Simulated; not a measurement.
Consider Rb.

```yaml
crystal:
  lattice:
    - [5.60500, 0.00000, 0.00000]
    - [0.00000, 5.60500, 0.00000]
    - [0.00000, 0.00000, 5.60500]
  atoms:
    - { symbol: Rb, position: [0.00000, 0.00000, 0.00000] }
    - { symbol: Rb, position: [0.50000, 0.50000, 0.50000] }
```

Space group Im-3m; computed without spin polarisation.

Theory: DFT PBEsol, scalar-relativistic, plane waves, PAW.

Q: Predict the valence pseudo-density and electron localisation function between the atoms.

A: Rb–Rb (4.85 Å): ρ is about 0.01 e/Å³ halfway; the ELF is about 0.15 at the midpoint; no localised pair shows between them.

Q: Does the calculation make it a metal, or give it a gap?

A: It has no gap at the Fermi level in this calculation.

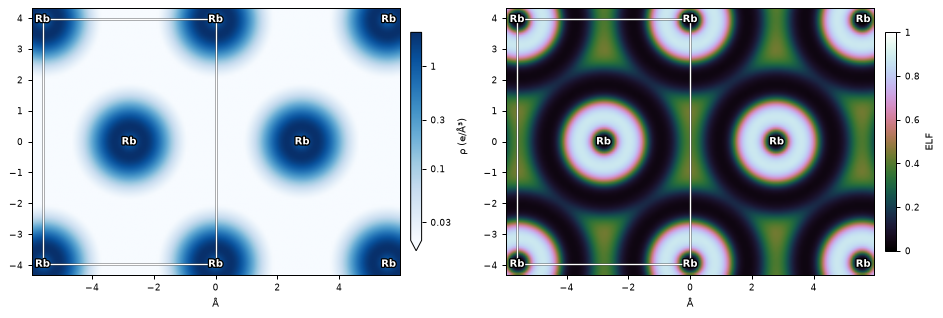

Computed valence pseudo-density and electron localisation function on the (101) plane of the conventional cell, in this order. 

In a PAW calculation such maps are meaningful between the atoms, not at the nuclei.

Run time: a run of the PBEsol cell relaxation behind this took 3.2 s on 2 threads of Arm Neoverse V1, with a peak memory of 0.34 GiB. Command: `dft run input.yaml --threads 2 --pin off --max-ram 5120MiB --backend cpu --events-out ev --progress --plain --runs-dir out`. The host was shared with other jobs. The program was a development build.
